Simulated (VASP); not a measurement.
## A series of single points on ThSb

System: ThSb (Fm-3m, 2 atoms in the cell).
Method: Kohn-Sham DFT of a periodic cell, PBE, VASP PAW PBE potentials, recommended, no spin polarisation (VASP 6.6.1).

The 6 runs differ only in the geometry, by an even scaling of the cell at fixed fractional positions. The structure derives from an entry of the Crystallography Open Database.

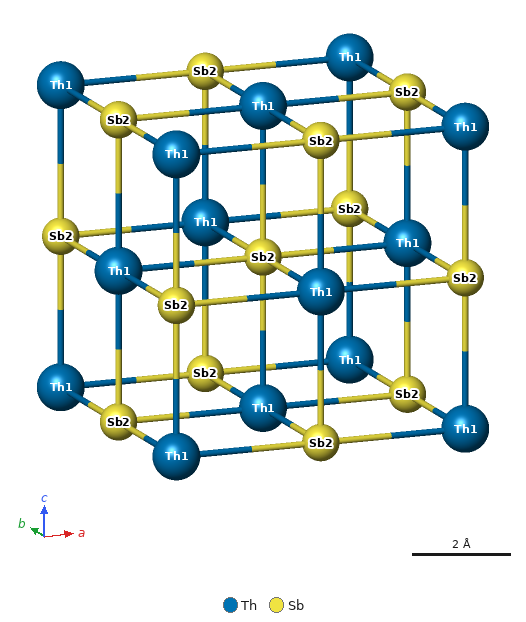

Figure 1. The structure of run 4 (ball-and-stick view of the cell 4 times as large as that of the calculation, set on its symmetry axes, seen slightly off an axis; atoms are numbered from 1 in the order of the input).

### INCAR of run 4
```
PREC     = Accurate       # precision mode
ENCUT    = 520            # plane-wave cutoff, eV
EDIFF    = 1E-7           # SCF threshold, eV
ISMEAR   = -1             # smearing method
SIGMA    = 0.05           # smearing width, eV
LREAL    = False          # projectors in reciprocal space
LASPH    = True           # aspherical terms in the spheres
NELM     = 80             # most SCF steps
ALGO     = Normal         # electronic algorithm
ISIF     = 2              # what is computed and relaxed
LWAVE    = False          # write WAVECAR
LCHARG   = False          # write CHGCAR
GGA      = PE             # functional
NBANDS   = 16             # bands
```

### KPOINTS of run 4
```
regular mesh
0
Gamma
  7 7 7
```

### POSCAR of run 4
```
ThSb
1.0
    0.0000000000      3.1799211395      3.1799211395
    3.1799211395      0.0000000000      3.1799211395
    3.1799211395      3.1799211395      0.0000000000
Th Sb
1 1
Direct
    0.0000000000      0.0000000000      0.0000000000
    0.5000000000      0.5000000000      0.5000000000
```

Command:
```bash
cat potpaw_PBE.64/Th/POTCAR potpaw_PBE.64/Sb/POTCAR > POTCAR
mpirun -np 1 vasp_std > vasp.out
```

Lattice vectors (Å) and fractional positions of run 4:
```
   0.000000    3.179921    3.179921
   3.179921    0.000000    3.179921
   3.179921    3.179921    0.000000
Th  0.000000  0.000000  0.000000
Sb  0.500000  0.500000  0.500000
```

Run 3 has the same physical settings and fractional positions; its lattice vectors (Å) are:
```
   0.000000    3.159000    3.159000
   3.159000    0.000000    3.159000
   3.159000    3.159000    0.000000
```

### Results, with one run withheld

```tsv
run	volume per atom (Å³)	free energy per atom, from the lowest run given (meV)	pressure (GPa)
1	30.264	36.77	6.09
2	30.894	17.00	4.01
3	31.525	?	?
4	32.155	0.00	0.45
5	32.786	1.29	−1.07
6	33.416	8.25	−2.44
```

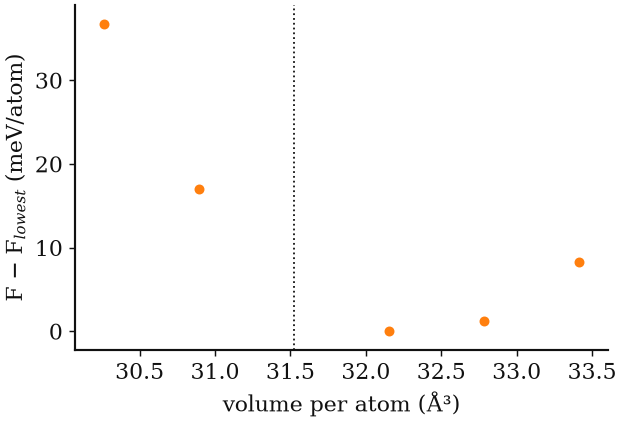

Figure 2. Free energy per atom of the runs given; the dotted line marks run 3.

Fit the runs given and predict run 3.

A cubic polynomial in V^(−2/3) (the Birch–Murnaghan form), fitted to the 5 runs given, misses them by under 0.01 meV per atom. With x = V^(−2/3) − 0.09949 Å⁻², it reads F = 1.4659 + 3578 x + 1.8718e+06 x² + 3.893e+06 x³ (meV per atom). At run 3 it gives 4.99 meV per atom, and the run itself gives 5.00. The slope of the fit gives a pressure −dF/dV of 2.13 GPa there, and the run prints 2.13 GPa. The fit has its minimum at 32.332 Å³ per atom, where V d²F/dV² gives 79.6 GPa: the bulk modulus at this level, since symmetry fixes the shape and the positions.

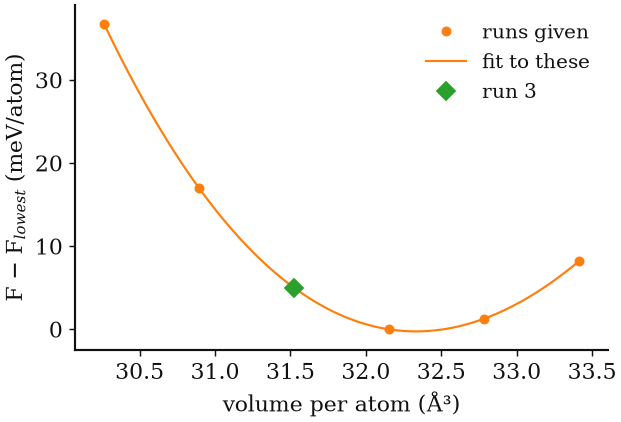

Figure 3. The fit and the withheld run.

### OSZICAR and lines of OUTCAR (run 3)
```
N       E                     dE             d eps       ncg     rms          rms(c)
DAV:   1     0.127377743909E+03    0.12738E+03   -0.65347E+03   640   0.919E+02
DAV:   2    -0.157410783024E+01   -0.12895E+03   -0.12321E+03   784   0.202E+02
DAV:   3    -0.139190593149E+02   -0.12345E+02   -0.12142E+02   928   0.682E+01
DAV:   4    -0.145183720427E+02   -0.59931E+00   -0.59798E+00  1048   0.146E+01
DAV:   5    -0.145211034098E+02   -0.27314E-02   -0.27309E-02   912   0.104E+00    0.279E+01
DAV:   6    -0.134735712820E+02    0.10475E+01   -0.29731E+00   984   0.799E+00    0.207E+01
DAV:   7    -0.134637329756E+02    0.98383E-02   -0.23142E+00  1064   0.732E+00    0.670E+00
DAV:   8    -0.134421381889E+02    0.21595E-01   -0.15770E+00  1016   0.616E+00    0.120E+00
DAV:   9    -0.133925183686E+02    0.49620E-01   -0.35878E-01   968   0.289E+00    0.274E-01
DAV:  10    -0.133924035368E+02    0.11483E-03   -0.75442E-03   864   0.599E-01    0.313E-01
DAV:  11    -0.133924254046E+02   -0.21868E-04   -0.34455E-04  1024   0.105E-01    0.461E-02
DAV:  12    -0.133924173599E+02    0.80447E-05   -0.43120E-05   928   0.354E-02    0.622E-02
DAV:  13    -0.133924177297E+02   -0.36980E-06   -0.29302E-06  1000   0.109E-02    0.107E-02
DAV:  14    -0.133924177409E+02   -0.11155E-07   -0.10582E-07   664   0.228E-03
   1 F= -.13392418E+02 E0= -.13386589E+02  d E =-.116583E-01
[... from OUTCAR:]
  free energy    TOTEN  =       -13.39241774 eV
  energy without entropy =      -13.38075948  energy(sigma->0) =      -13.38658861
 E-fermi :   7.6519     XC(G=0): -10.1741     alpha+bet :-13.3514
  free  energy   TOTEN  =       -13.3924177409 eV
  energy  without entropy=      -13.3807594837  energy(sigma->0) =      -13.38658861
```

Notes: Spin–orbit coupling is left out, which matters for Th.

Wall times with 2 atoms in the input: PBE single point, 26 s; PBE equation of state (5 runs), 28 to 32 s each. They ran on one MPI rank of Intel Xeon Platinum 8488C (Sapphire Rapids). The times give a sense of scale, and aren't a controlled comparison. The hosts were shared, so the times are rough.
